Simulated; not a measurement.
The calculation's input:

```
crystal:
  lattice:
    - [0.0, 2.9805, 2.9805]
    - [2.9805, 0.0, 2.9805]
    - [2.9805, 2.9805, 0.0]
  atoms:
    - { symbol: Lu, position: [0.0, 0.0, 0.0] }
    - { symbol: Te, position: [0.5, 0.5, 0.5] }
basis:
  ecutwfc: 420
  fft_grid_basis: typed
kpoints:
  mp_grid: { grid: [10, 10, 10] }
hamiltonian:
  xc: pbe
  pseudopotentials: { kind: paw }
scf:
  occupations: { method: gaussian, width: 0.05 }
output:
  forces: true
  stress: true
  eigenvalues: true
  bader: true
  write_density: true
  volumetric_format: npy
  elf: true
```

Run with:

```sh
dft run input.yaml --threads 1 --pin off --max-ram 3072MiB --backend cpu --events-out ev --progress --plain --runs-dir out
```

The picture shows the conventional cell (a = 5.96 Å, b = 5.96 Å, c = 5.96 Å, α = 90.00°, β = 90.00°, γ = 90.00°).

Space group Fm-3m; the calculation finds a residual pressure of about 3 GPa at this fixed cell.

Computed with DFT PBE, scalar-relativistic, plane waves, PAW.

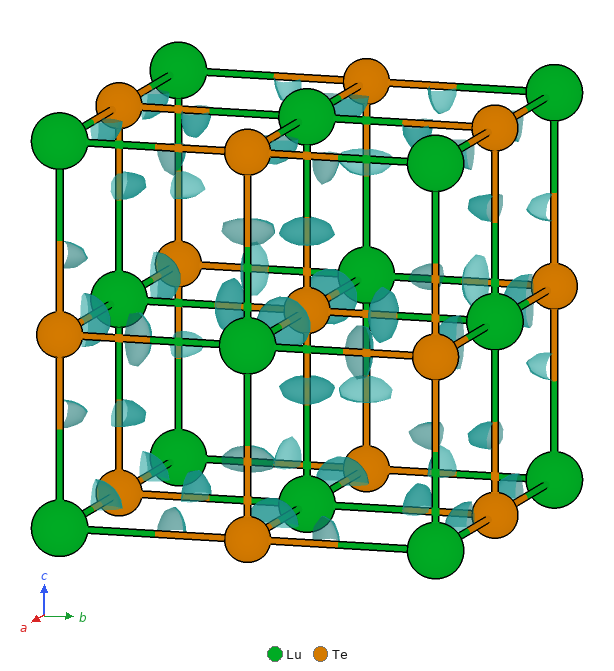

LuTe. Deformation density (self-consistent density less superposed neutral spherical atoms): teal surfaces at +0.03, none at −0.03 e/Å³, in the conventional cell seen slightly off an axis (the regions close to the nuclei are left out). Cores are masked to 1.0 Å (Lu) and 0.9 Å (Te).

Core electrons are frozen (PAW), so the fields are smoothed inside the atomic spheres.

### What does the deformation density say about the bonding?

Lu–Te (2.98 Å): Δρ is +0.03 e/Å³ at the midpoint.
Over the whole cell, outside the masked cores, the largest gain, 0.04 e/Å³, lies 1.2 Å from a tellurium nucleus and 1.7 Å from a lutetium one, and the largest loss, 0.03 e/Å³, lies 1.3 Å from a lutetium nucleus.
In all about 0.15 e an atom is rearranged against the free atoms.
Bader charges: Lu +1.47 and Te −1.47 e.

Cost: the run behind this (2 atoms in its input) took 14 s on one thread of Arm Neoverse V1, with a peak memory of 0.36 GiB. The host was shared with other jobs. The program was a development build.
